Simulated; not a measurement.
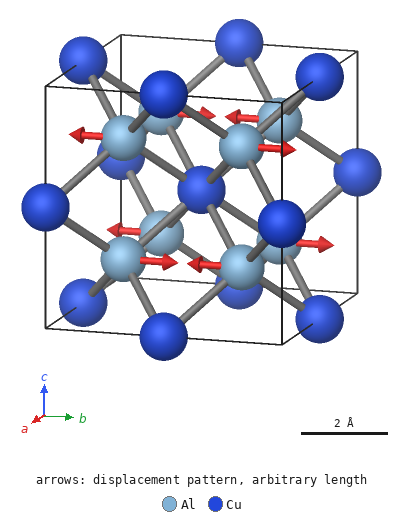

One vibrational mode of crystalline Al2Cu at the zone centre. Displacements are drawn as red arrows; their common scale and sign are arbitrary. The picture is a ball-and-stick view of the conventional cell (4 times the calculation's cell), seen slightly off an axis. Lengths and directions refer to the drawn axes.

Level of theory: DFT PBE, scalar-relativistic, plane waves, PAW.

Input file:
```yaml
crystal:
  lattice:
    - [-2.0452732739, 2.0452732739, 2.8924536688]
    - [2.0452732739, -2.0452732739, 2.8924536688]
    - [2.0452732739, 2.0452732739, -2.8924536688]
  atoms:
    - { symbol: Al, position: [0.75, 0.25, 0.5] }
    - { symbol: Al, position: [0.25, 0.75, 0.5] }
    - { symbol: Cu, position: [0.5, 0.5, 0.0] }
basis:
  ecutwfc: 420
kpoints:
  mp_grid: { grid: [16, 16, 16] }
hamiltonian:
  xc: pbe
scf:
  occupations: { method: fermi_dirac, width: 0.15 }
output:
  eigenvalues: true
phonons:
  method: dfpt
  eigenvectors: true
```

Run as
```bash
dft run input.yaml --threads 1 --pin off --max-ram 2560MiB --backend cpu --events-out ev --progress --plain --runs-dir out
```

The frequencies depend somewhat on the k-mesh and the smearing.

Describe the mode and give its frequency.

Answer. This is the T₂g mode (triply degenerate; one member of the set is drawn) at 274 cm⁻¹, the highest optical level, Raman-active by symmetry. The Cu atoms stay at rest; atoms of one kind move against one another, with no net shift of their sublattice.

Run time: the PBE phonon run behind this took 56 s of wall time on one thread of Intel Xeon Platinum 8488C (Sapphire Rapids), with a peak memory of 1.1 GiB. The host was shared, and the program was a development build.
